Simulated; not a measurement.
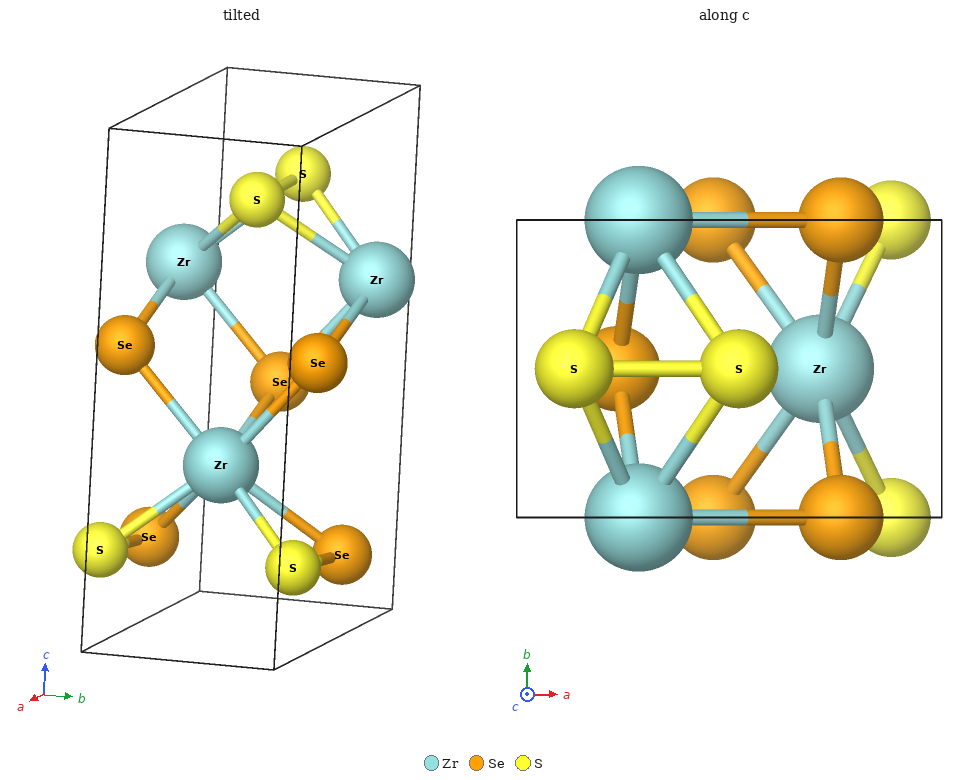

This ball-and-stick model is shown slightly off an axis and along the c axis. The conventional unit cell is drawn as a box.

Zr2Se3S3, space group Pm (No. 6), a = 5.349 Å, b = 3.710 Å, c = 9.329 Å, α = 90.00°, β = 97.79°, γ = 90.00°. The initial geometry was a structure listed in the Materials Project. Earlier steps of the study, as a rule a relaxation of our own, may have changed the cell and positions, so they can lie some per cent off the listed ones. An electronic-structure calculation with the program was run on it.

This one geometry was computed with an electronic-structure code (DFT, plane waves, PAW) at five levels of theory: PBE0, HSE06, PBE, PBE with spin-orbit coupling and r2SCAN.

Q: Which level gives the highest pressure at this volume, and what does that say about its equilibrium volume?

A: Highest: PBE (1.7 GPa) and PBE with spin-orbit coupling (1.7 GPa), which points to the largest equilibrium volume. Lowest, with the smallest volume: PBE0 (-0.1 GPa) and HSE06 (-0.1 GPa). Levels within 0.5 GPa of each other can't be told apart.

Q: How does the band gap change with the level of theory?

A: PBE with spin-orbit coupling: a gap of 0.50 eV, indirect; PBE: a gap of 0.55 eV, indirect; r2SCAN: a gap of 0.90 eV, indirect; HSE06: a gap of 1.29 eV, indirect; PBE0: a gap of 1.99 eV, indirect.

Q: Collect the results in a table.

A:
| level | cutoff (eV) | k-mesh of the run's cell | gap (eV) | pressure (GPa) |
| --- | --- | --- | --- | --- |
| PBE0 | 420 | 4×4×2 | 1.99 | -0.1 |
| HSE06 | 420 | 4×4×2 | 1.29 | -0.1 |
| PBE | 420 | 6×8×4 | 0.55 | 1.7 |
| PBE with spin-orbit coupling | 420 | 6×8×4 | 0.50 | 1.7 |
| r2SCAN | 500 | 6×8×4 | 0.90 | 0.9 |

Gaps are taken on the k-mesh, the band path or extra points of each run.

Run times: 5 timed runs behind this (inputs of 8 atoms) took 23 s to 3.3 min of wall time each (median 2.3 min), on 4 threads of Intel Xeon Platinum 8488C (Sapphire Rapids). Of these: PBE band structure, 23 s; r2SCAN single point, 25 s; HSE06 single point, 2.5 min; PBE0 single point, 3.3 min. Launch command: `dft run input.yaml --threads 4 --pin off --max-ram 5529MiB --backend cpu --events-out ev --progress --plain --runs-dir out`. The times give a sense of scale, and aren't a controlled comparison. The hosts were shared with other jobs. The program was a development build.
